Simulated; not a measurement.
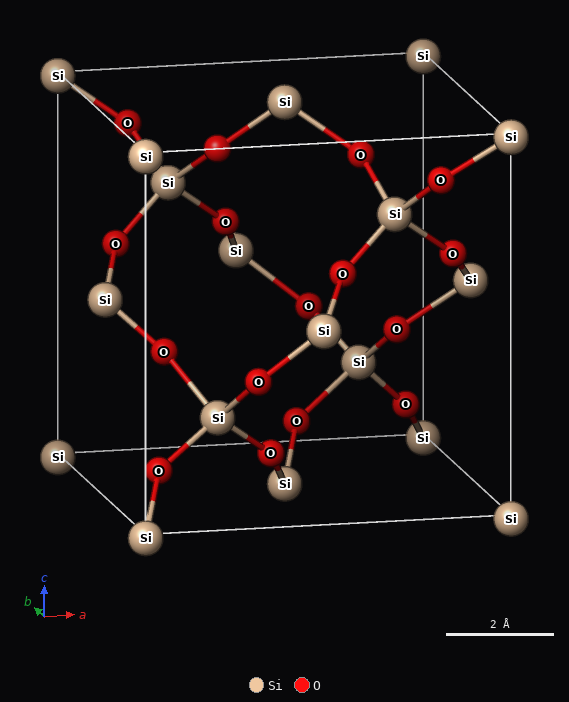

The structure as given in the input (ball-and-stick view of the cell of the calculation, seen slightly off an axis). An atom can appear more than once, as a periodic image.

**Geometry relaxation, with input and output: SiO$_{2}$ (part 1 of 2)**

- system: SiO$_{2}$ (P1, 24 atoms in the cell)
- method: DFT PBEsol, scalar-relativistic, plane waves, PAW, no spin polarisation

The structure derives from a Materials Project entry. It belongs to a series of runs on one base structure; here: the perfect supercell shaken and relaxed.

### The input
```yaml
crystal:
  lattice:
    - [4.981749744, 4.981749744, 0.0]
    - [4.981749744, -4.981749744, 0.0]
    - [0.0, 0.0, -7.3354252818]
  atoms:
    - { symbol: Si, position: [0.4885944607, 0.0016343303, 0.5063434609] }
    - { symbol: Si, position: [0.5018741144, 0.5026886618, 3.44335e-05] }
    - { symbol: Si, position: [0.0095963721, 0.4981576731, 0.5082069923] }
    - { symbol: Si, position: [-0.0026584059, -0.0135737703, -0.0075118832] }
    - { symbol: Si, position: [0.2557321043, 0.2432127011, 0.2406699423] }
    - { symbol: Si, position: [0.2415075433, 0.7473291103, 0.7504556396] }
    - { symbol: Si, position: [0.7638391659, 0.7516484417, 0.2522602621] }
    - { symbol: Si, position: [0.7403731259, 0.2442839262, 0.7488872363] }
    - { symbol: O, position: [0.1547185942, 0.4294000628, 0.3796130008] }
    - { symbol: O, position: [0.173943593, 0.9241950062, 0.8727299342] }
    - { symbol: O, position: [0.6701691656, 0.9280765974, 0.3667910356] }
    - { symbol: O, position: [0.691431784, 0.4231652564, 0.8700940596] }
    - { symbol: O, position: [0.4221241261, 0.3270360268, 0.1215843761] }
    - { symbol: O, position: [0.4171939589, 0.8218408674, 0.6241614535] }
    - { symbol: O, position: [0.9085594988, 0.8153391149, 0.121185507] }
    - { symbol: O, position: [0.9204307577, 0.3269844644, 0.6195702478] }
    - { symbol: O, position: [0.0784974232, 0.1734834926, 0.1263038913] }
    - { symbol: O, position: [0.0810769883, 0.6747175385, 0.6143963229] }
    - { symbol: O, position: [0.575171872, 0.6727164593, 0.1248553374] }
    - { symbol: O, position: [0.5819412694, 0.1737119714, 0.616475114] }
    - { symbol: O, position: [0.3283576468, 0.0792320282, 0.3658759341] }
    - { symbol: O, position: [0.338085944, 0.587833057, 0.8691862706] }
    - { symbol: O, position: [0.8277244128, 0.5812269151, 0.3718774761] }
    - { symbol: O, position: [0.8274472646, 0.0768997405, 0.8692753535] }
basis:
  ecutwfc: 420
  xc_grid: 2
kpoints:
  mp_grid: { grid: [2, 2, 2], shift: [0.5, 0.5, 0.5] }
hamiltonian:
  xc: pbesol
scf:
  occupations: { method: gaussian, width: 0.02 }
output:
  forces: true
  stress: false
  eigenvalues: true
relax:
  adjacent_minimum: "off"
  f_tol: 0.03
  max_steps: 25
```

Launch command:
```bash
dft run input.yaml --threads 8 --pin off --max-ram 16384MiB --backend cpu --events-out ev --progress --plain --runs-dir out
```

### What the program printed
```
Engine: dft, aarch64-unknown-linux-gnu
Pseudopotentials: kind: paw
Pseudopotential: Si, paw, valence charge 4, recommended cutoff 420 eV (normal), Si.paw
Pseudopotential: O, paw, valence charge 6, recommended cutoff 420 eV (normal), O.paw
Functional definition: PBEsol
  exchange = pbesol_x
  correlation = pbesol_c
Crystal: 24 atoms, lattice volume = 364.099 Å³
Basis set: ecut = 420 eV, 7109 PW (Γ), exchange–correlation on 96×96×100 points (8 copies of the dense FFT grid, shifted against one another)
Bands: 88, of which v1, the nominal top of the filled ones, is band 64 counted from 1 (63 counted from 0)
Symmetry: 1 space group operations
Space group: P1 (ITA 1), of the structure as read, at distance tolerance 7.1e-5 Å
k-points: 4 of 8 (time reversal used)
Non-local potential: Si, projectors of the file, l = 0: 2, l = 1: 2, l = 2: 2
Non-local potential: O, projectors of the file, l = 0: 2, l = 1: 2, l = 2: 1
PAW form: soft (Blöchl's): semilocal exchange-correlation on the pseudo side does not see the compensation charge
PAW frozen core: Si, regenerated for the run's functional, and the local potential with it (the file was generated under x = pbe(κ = 0.804, μ = 0.2195149727645171), c = pbe(β = 0.06672455060314922))
PAW frozen core: O, regenerated for the run's functional, and the local potential with it (the file was generated under x = pbe(κ = 0.804, μ = 0.2195149727645171), c = pbe(β = 0.06672455060314922))
PAW one-centre angular grid: Si, 110 points (default); XC on 64 Gauss nodes
PAW one-centre angular grid: O, 110 points (default); XC on 64 Gauss nodes
Initial density: superposition of atomic densities (neutral atoms: chi_scale 0, normalization atom), corrected by the library's trained network
Initial wavefunctions: pseudopotential atomic-orbital guess
Functional: x = pbesol(κ = 0.804, μ = 0.12345679012345678), c = pbesol(β = 0.046)
SCF iter   1: F=—  HF=-13970.113730 eV  |F-HF|=—  |Δ(HF+E_count)|=         —  Δρ=1.01e-2  dr2=2.75e-1  ethr=1.77e-3  ⟨swp⟩=7.2  Hψ=1796  notcnv=0  defer=48
preconditioner: auto → Resta (q_TF=auto, 2.292 Å⁻¹)  ε∞=2.8  [insulator: Δε(μ)=5.862 eV  Ē_g=16.281 eV  σ=0.020 eV  W_gap=1.00  n_scr=80 (ndim 8)  ℏωp=22.0 eV  f_vac=0.257  D(μ)=0.00/eV (n_scr^D=0)  ε∞_Penn≈2.8]
SCF iter   2: F=—  HF=-13970.036757 eV  |F-HF|=—  |Δ(HF+E_count)|=   7.70e-2  Δρ=1.49e-3  dr2=3.10e-3  ethr=2.15e-4  ⟨swp⟩=2.0  Hψ=617  notcnv=0  defer=79
SCF iter   3: F=—  HF=-13970.038059 eV  |F-HF|=—  |Δ(HF+E_count)|=   1.30e-3  Δρ=6.33e-4  dr2=7.82e-4  ethr=2.42e-6  ⟨swp⟩=2.0  Hψ=481  notcnv=0  defer=79
SCF iter   4: F=—  HF=-13970.038926 eV  |F-HF|=—  |Δ(HF+E_count)|=   8.67e-4  Δρ=1.91e-4  dr2=1.01e-4  ethr=6.11e-7  ⟨swp⟩=2.8  Hψ=517  notcnv=0  defer=79
iter 5 did not close the SCF: its close was put off for the readings that it lacked (scf_convergence_deferred on its scf_iter line)
SCF iter   5: F=-13970.038947 eV  HF=-13970.038937 eV  |F-HF|=1.05e-5  |Δ(HF+E_count)|=   1.08e-5  Δρ=4.13e-5  dr2=6.15e-6  ethr=7.87e-8  ⟨swp⟩=2.0  Hψ=469  notcnv=0  defer=79
SCF iter   6: F=-13970.038949 eV  HF=-13970.038948 eV  |F-HF|=8.65e-7  |Δ(HF+E_count)|=   1.16e-5  Δρ=1.24e-5  dr2=5.95e-7  ethr=4.80e-9  ⟨swp⟩=13.0  Hψ=2023  notcnv=0
SCF 1 converged in 6 iterations: F = -13970.038949 eV  dr2 = 5.95e-7
  greatest PAW one-centre occupation: 0.868 electrons in one spin orbital (limit 2), on the O atom at site 14 (counted from 0), in its partial waves of l = 0
relax step   1: F+E_penalty+E_count = -13970.03894916 eV  Δ(F+E_penalty+E_count) = +0.000e0 eV  max|allowed force component| = 7.744e0 eV/Å  Δτ_max = 0.0000 Å  (6 SCF iters, dr2 threshold 2.25e-5 eV, accepted)
Initial density: handed on by an earlier stage of this run
Initial wavefunctions: those handed on with the density
iter 1 solved again at ethr=1.87e-4 eV; its pass at ethr=3.10e-3 eV (dr2=2.39e-1 eV) is discarded
SCF iter   1: F=—  HF=-13971.797242 eV  |F-HF|=—  |Δ(HF+E_count)|=         —  Δρ=8.38e-3  dr2=2.41e-1  ethr=1.87e-4  ⟨swp⟩=1.0  Hψ=1301  notcnv=0  defer=80
preconditioner: auto → Resta (q_TF=auto, 2.292 Å⁻¹)  ε∞=2.8  [insulator: Δε(μ)=6.205 eV  Ē_g=16.433 eV  σ=0.020 eV  W_gap=1.00  n_scr=80 (ndim 8)  ℏωp=22.0 eV  f_vac=0.255  D(μ)=0.00/eV (n_scr^D=0)  ε∞_Penn≈2.8]
SCF iter   2: F=—  HF=-13971.721772 eV  |F-HF|=—  |Δ(HF+E_count)|=   7.55e-2  Δρ=3.60e-3  dr2=4.27e-2  ethr=1.87e-4  ⟨swp⟩=3.0  Hψ=477  notcnv=0  defer=80
SCF iter   3: F=—  HF=-13971.708845 eV  |F-HF|=—  |Δ(HF+E_count)|=   1.29e-2  Δρ=1.48e-3  dr2=5.57e-3  ethr=3.34e-5  ⟨swp⟩=3.0  Hψ=576  notcnv=0  defer=80
SCF iter   4: F=—  HF=-13971.707744 eV  |F-HF|=—  |Δ(HF+E_count)|=   1.10e-3  Δρ=3.61e-4  dr2=5.82e-4  ethr=4.35e-6  ⟨swp⟩=2.0  Hψ=521  notcnv=0  defer=80
SCF iter   5: F=—  HF=-13971.707800 eV  |F-HF|=—  |Δ(HF+E_count)|=   5.57e-5  Δρ=1.05e-4  dr2=4.67e-5  ethr=7.81e-8  ⟨swp⟩=14.2  Hψ=2343  notcnv=0
SCF iter   6: F=-13971.707818 eV  HF=-13971.707824 eV  |F-HF|=5.99e-6  |Δ(HF+E_count)|=   2.36e-5  Δρ=7.48e-5  dr2=1.59e-5  ethr=3.65e-8  ⟨swp⟩=7.0  Hψ=1501  notcnv=0
SCF 2 converged in 6 iterations: F = -13971.707818 eV  dr2 = 1.59e-5
  greatest PAW one-centre occupation: 0.864 electrons in one spin orbital (limit 2), on the O atom at site 14 (counted from 0), in its partial waves of l = 0
relax step   2: F+E_penalty+E_count = -13971.70781762 eV  Δ(F+E_penalty+E_count) = -1.669e0 eV  max|allowed force component| = 4.602e0 eV/Å  Δτ_max = 0.0746 Å  (6 SCF iters, dr2 threshold 1.00e-4 eV, accepted)
iter 1 solved again at ethr=4.30e-4 eV; its pass at ethr=3.10e-3 eV (dr2=5.50e-1 eV) is discarded
SCF iter   1: F=—  HF=-13973.194605 eV  |F-HF|=—  |Δ(HF+E_count)|=         —  Δρ=1.28e-2  dr2=5.59e-1  ethr=4.30e-4  ⟨swp⟩=2.0  Hψ=1443  notcnv=0  defer=79
preconditioner: auto → Resta (q_TF=auto, 2.292 Å⁻¹)  ε∞=2.8  [insulator: Δε(μ)=6.669 eV  Ē_g=16.470 eV  σ=0.020 eV  W_gap=1.00  n_scr=80 (ndim 8)  ℏωp=22.0 eV  f_vac=0.254  D(μ)=0.00/eV (n_scr^D=0)  ε∞_Penn≈2.8]
SCF iter   2: F=—  HF=-13973.021549 eV  |F-HF|=—  |Δ(HF+E_count)|=   1.73e-1  Δρ=5.68e-3  dr2=1.19e-1  ethr=4.30e-4  ⟨swp⟩=3.5  Hψ=492  notcnv=0  defer=79
SCF iter   3: F=—  HF=-13972.985167 eV  |F-HF|=—  |Δ(HF+E_count)|=   3.64e-2  Δρ=2.31e-3  dr2=1.53e-2  ethr=9.32e-5  ⟨swp⟩=3.0  Hψ=496  notcnv=0  defer=80
SCF iter   4: F=—  HF=-13972.982345 eV  |F-HF|=—  |Δ(HF+E_count)|=   2.82e-3  Δρ=5.87e-4  dr2=1.87e-3  ethr=1.19e-5  ⟨swp⟩=2.0  Hψ=561  notcnv=0  defer=80
SCF iter   5: F=—  HF=-13972.982588 eV  |F-HF|=—  |Δ(HF+E_count)|=   2.43e-4  Δρ=1.46e-4  dr2=1.13e-4  ethr=1.46e-6  ⟨swp⟩=2.5  Hψ=464  notcnv=0  defer=80
SCF iter   6: F=—  HF=-13972.982697 eV  |F-HF|=—  |Δ(HF+E_count)|=   1.10e-4  Δρ=1.18e-4  dr2=3.73e-5  ethr=8.80e-8  ⟨swp⟩=2.0  Hψ=517  notcnv=0  defer=80
SCF iter   7: F=-13972.982701 eV  HF=-13972.982698 eV  |F-HF|=2.85e-6  |Δ(HF+E_count)|=   6.64e-7  Δρ=2.05e-5  dr2=1.71e-6  ethr=2.92e-8  ⟨swp⟩=14.5  Hψ=2147  notcnv=0
SCF 3 converged in 7 iterations: F = -13972.982701 eV  dr2 = 1.71e-6
  greatest PAW one-centre occupation: 0.860 electrons in one spin orbital (limit 2), on the O atom at site 23 (counted from 0), in its partial waves of l = 0
relax step   3: F+E_penalty+E_count = -13972.98270083 eV  Δ(F+E_penalty+E_count) = -1.275e0 eV  max|allowed force component| = 6.164e-2 eV/Å  Δτ_max = 0.1068 Å  (7 SCF iters, dr2 threshold 1.00e-4 eV, accepted)
iter 1 solved again at ethr=1.34e-9 eV; its pass at ethr=3.10e-3 eV (dr2=1.71e-6 eV) is discarded
SCF iter   1: F=—  HF=-13972.982521 eV  |F-HF|=—  |Δ(HF+E_count)|=         —  Δρ=2.05e-5  dr2=1.71e-6  ethr=1.34e-9  ⟨swp⟩=1.0  Hψ=848  notcnv=0
preconditioner: auto → Resta (q_TF=auto, 2.292 Å⁻¹)  ε∞=2.8  [insulator: Δε(μ)=6.764 eV  Ē_g=16.478 eV  σ=0.020 eV  W_gap=1.00  n_scr=80 (ndim 8)  ℏωp=22.0 eV  f_vac=0.253  D(μ)=0.00/eV (n_scr^D=0)  ε∞_Penn≈2.8]
SCF iter   2: F=—  HF=-13972.982700 eV  |F-HF|=—  |Δ(HF+E_count)|=   1.79e-4  Δρ=1.02e-5  dr2=5.63e-7  ethr=1.34e-9  ⟨swp⟩=2.0  Hψ=464  notcnv=0
SCF iter   3: F=—  HF=-13972.982701 eV  |F-HF|=—  |Δ(HF+E_count)|=   1.33e-6  Δρ=5.92e-6  dr2=1.77e-7  ethr=4.40e-10  ⟨swp⟩=2.0  Hψ=409  notcnv=0
SCF iter   4: F=-13972.982702 eV  HF=-13972.982702 eV  |F-HF|=5.25e-9  |Δ(HF+E_count)|=   4.55e-7  Δρ=1.29e-6  dr2=7.12e-9  ethr=7.81e-11  ⟨swp⟩=8.0  Hψ=1442  notcnv=0
SCF 4 converged in 4 iterations: F = -13972.982702 eV  dr2 = 7.12e-9
relax step   4: F+E_penalty+E_count = -13972.98270152 eV  Δ(F+E_penalty+E_count) = -6.857e-7 eV  max|allowed force component| = 6.159e-2 eV/Å  Δτ_max = 0.0000 Å  (4 SCF iters, accepted)
SCF iter   1: F=—  HF=-13972.990371 eV  |F-HF|=—  |Δ(HF+E_count)|=         —  Δρ=2.88e-3  dr2=1.83e-2  ethr=3.52e-4  ⟨swp⟩=3.2  Hψ=841  notcnv=0  defer=80
preconditioner: auto → Resta (q_TF=auto, 2.292 Å⁻¹)  ε∞=2.8  [insulator: Δε(μ)=6.777 eV  Ē_g=16.492 eV  σ=0.020 eV  W_gap=1.00  n_scr=80 (ndim 8)  ℏωp=22.0 eV  f_vac=0.254  D(μ)=0.00/eV (n_scr^D=0)  ε∞_Penn≈2.8]
SCF iter   2: F=—  HF=-13972.985957 eV  |F-HF|=—  |Δ(HF+E_count)|=   4.41e-3  Δρ=1.53e-3  dr2=4.99e-3  ethr=1.43e-5  ⟨swp⟩=1.0  Hψ=408  notcnv=0  defer=80
SCF iter   3: F=—  HF=-13972.984712 eV  |F-HF|=—  |Δ(HF+E_count)|=   1.25e-3  Δρ=2.98e-4  dr2=2.12e-4  ethr=3.90e-6  ⟨swp⟩=2.0  Hψ=464  notcnv=0  defer=80
SCF iter   4: F=—  HF=-13972.984679 eV  |F-HF|=—  |Δ(HF+E_count)|=   3.31e-5  Δρ=8.83e-5  dr2=1.81e-5  ethr=1.66e-7  ⟨swp⟩=2.0  Hψ=528  notcnv=0  defer=80
SCF iter   5: F=—  HF=-13972.984928 eV  |F-HF|=—  |Δ(HF+E_count)|=   2.49e-4  Δρ=2.53e-5  dr2=1.98e-6  ethr=1.41e-8  ⟨swp⟩=2.0  Hψ=419  notcnv=0  defer=80
SCF iter   6: F=—  HF=-13972.984930 eV  |F-HF|=—  |Δ(HF+E_count)|=   1.80e-6  Δρ=1.37e-5  dr2=5.43e-7  ethr=1.55e-9  ⟨swp⟩=2.0  Hψ=512  notcnv=0  defer=80
SCF iter   7: F=-13972.984930 eV  HF=-13972.984930 eV  |F-HF|=2.92e-8  |Δ(HF+E_count)|=   1.58e-7  Δρ=1.97e-6  dr2=1.25e-8  ethr=7.81e-11  ⟨swp⟩=12.8  Hψ=2210  notcnv=0
SCF 5 converged in 7 iterations: F = -13972.984930 eV  dr2 = 1.25e-8
relax step   5: F+E_penalty+E_count = -13972.98493005 eV  Δ(F+E_penalty+E_count) = -2.229e-3 eV  max|allowed force component| = 2.995e-3 eV/Å  Δτ_max = 0.0390 Å  (7 SCF iters, accepted)
```

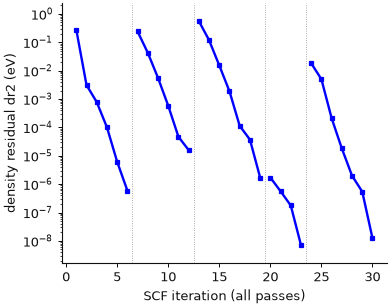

Convergence of the self-consistent field: density residual dr2 against the SCF iteration. The dotted lines part the SCF passes of the relaxation: geometry steps, rejected trials and re-solves on a re-selected basis. The 5 passes take 4 to 7 iterations each, 30 in all.

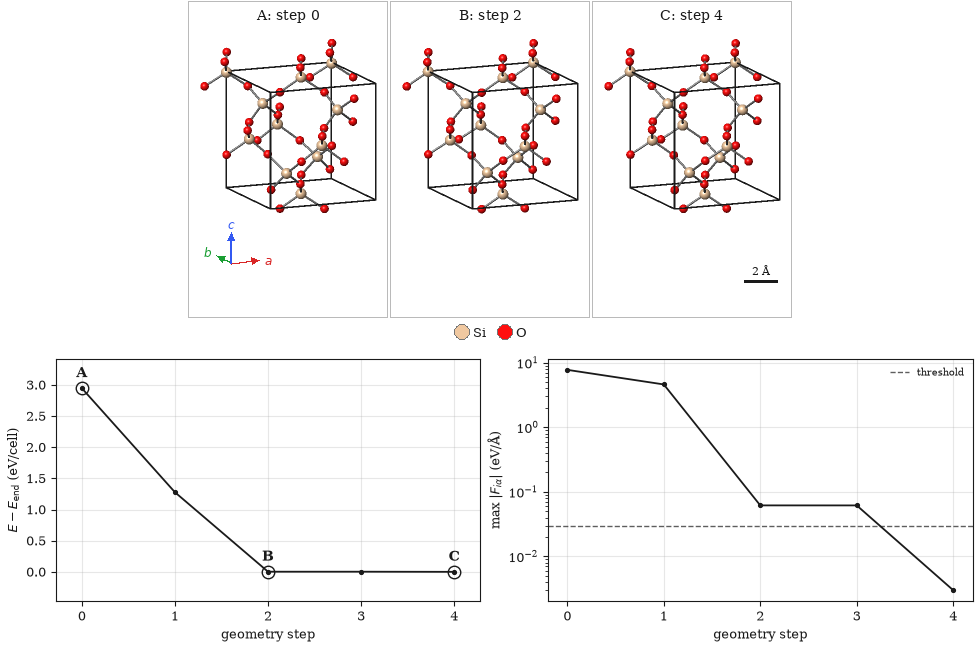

Frames of the relaxation (ball-and-stick view of the cell of the calculation, with bonded neighbours outside it, seen slightly off an axis) above the curves, on which the letters mark them (the first geometry is step 0 here and step 1 in the log).

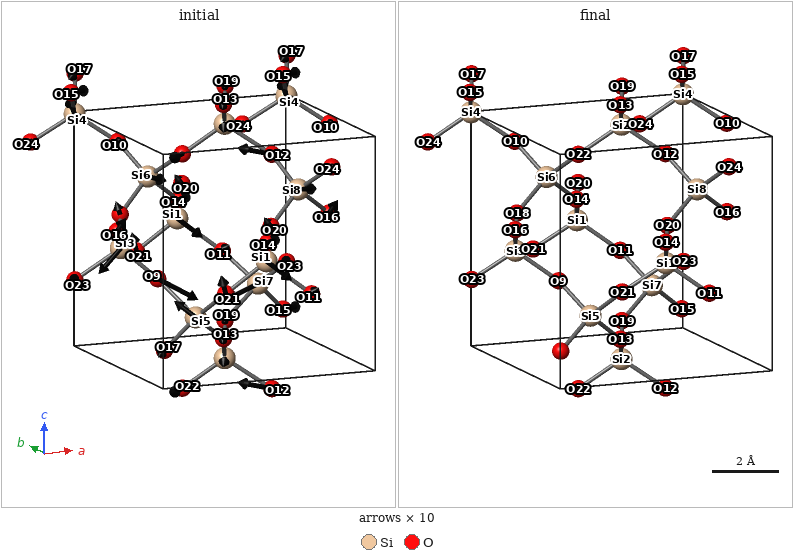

Before (left) and after (right) the relaxation, at one scale (ball-and-stick view of the cell of the calculation, with bonded neighbours outside it, seen slightly off an axis). The black arrows give the displacements, magnified 10 times. The atom that moves furthest is O9 (0.14 Å). By element the largest moves are O 0.14 Å, Si 0.12 Å. The cell stays as it was. Among the contacts that change: Si5–O9 1.807 → 1.619 Å, Si3–O9 1.473 → 1.620 Å, Si4–O17 1.740 → 1.620 Å, Si2–O12 1.734 → 1.619 Å. Among the angles that change: Si2–O22–Si6 154.3° → 145.5°, Si2–O12–Si8 137.3° → 145.5°, O12–Si8–O20 116.6° → 108.8°. The space group (tolerance 0.01 Å) goes from P1 (No. 1) to P2_12_12_1 (No. 19). After 4 geometry steps the energy has fallen by 2.946 eV per cell of the calculation. Largest force component: 7.7 eV/Å at the start, 0.003 eV/Å at the end. (Atoms are counted from 1 in the order of the input.)

```
SCF converged after 7 iterations
Free energy (F): -13972.984930 eV
Harris-Foulkes:  -13972.984930 eV  (|F-HF|=2.92e-8)
Internal energy: -13972.984930 eV  (E = F + TS)
E sigma→0 (E₀):  -13972.984930 eV
Fermi energy:    3.901636 eV
--- Per-component energies (eV) ---
  E_band       = -774.184678
  E_kinetic    = 3206.270772
  E_local      = -9400.843376  (includes V_loc(G=0)·N_el)
  E_nonlocal   = 967.844033
  E_hartree    = 3472.949360
  E_xc         = -1611.262952
  E_vxc        = -1881.023947  (∫ρ·V_xc dr)
  E_paw        = -6447.345813  (= ΣΔE_a)
  E_vpaw       = -612.369012  (= ΣTr[D̂ρ^β])
  E_aug_tail   = 0.041635  (compensation charges beyond the density's cutoff)
  E_ewald      = -4161.455681
  E_core_change = 0.817092  (= ΣΔE_core)
  E_smearing   = -0.000000  (= −TS)
  E_closure    = -0.000000  (closes the sum)
  Σ components = -13972.984930   (vs F -13972.984930, Δ=0.00e0)
--- Forces (eV/Å), atoms counted from 1 ---
  atom   1  Si    -0.00058213    -0.00042460     0.00024349
  atom   2  Si     0.00096849    -0.00024257     0.00010194
  atom   3  Si     0.00024511     0.00122607    -0.00016815
  atom   4  Si     0.00077585    -0.00154105     0.00073947
  atom   5  Si     0.00044098    -0.00039904     0.00104244
  atom   6  Si    -0.00022857    -0.00101798     0.00013578
  atom   7  Si     0.00036783     0.00096052    -0.00027134
  atom   8  Si    -0.00032535    -0.00050519     0.00049989
  atom   9  O      0.00038375     0.00003938    -0.00126518
  atom  10  O      0.00007273    -0.00011936     0.00067094
  atom  11  O     -0.00150393     0.00059515    -0.00164160
  atom  12  O      0.00014882    -0.00156355     0.00215181
  atom  13  O      0.00207138     0.00084877    -0.00098441
  atom  14  O     -0.00181161     0.00000384     0.00012489
  atom  15  O      0.00299636     0.00034309    -0.00264666
  atom  16  O     -0.00247089     0.00035675     0.00118933
  atom  17  O      0.00237648    -0.00037768     0.00062300
  atom  18  O     -0.00275999     0.00080312    -0.00093475
  atom  19  O      0.00184329     0.00055833     0.00127009
  atom  20  O     -0.00218659     0.00021546    -0.00054114
  atom  21  O     -0.00028368     0.00090141     0.00128551
  atom  22  O     -0.00072498    -0.00055800    -0.00113394
  atom  23  O     -0.00013492     0.00041157     0.00171097
  atom  24  O      0.00034784    -0.00052327    -0.00222125
  max |Σ_I F_I| component: 2.63e-5 eV/Å
--- Band table (eV) ---
```

The PBEsol relaxation behind this (24 atoms in its input) needed 11 s of wall time on 8 threads of Arm Neoverse V2, with a peak memory of 0.86 GiB. The host was shared, and the program was a development build.
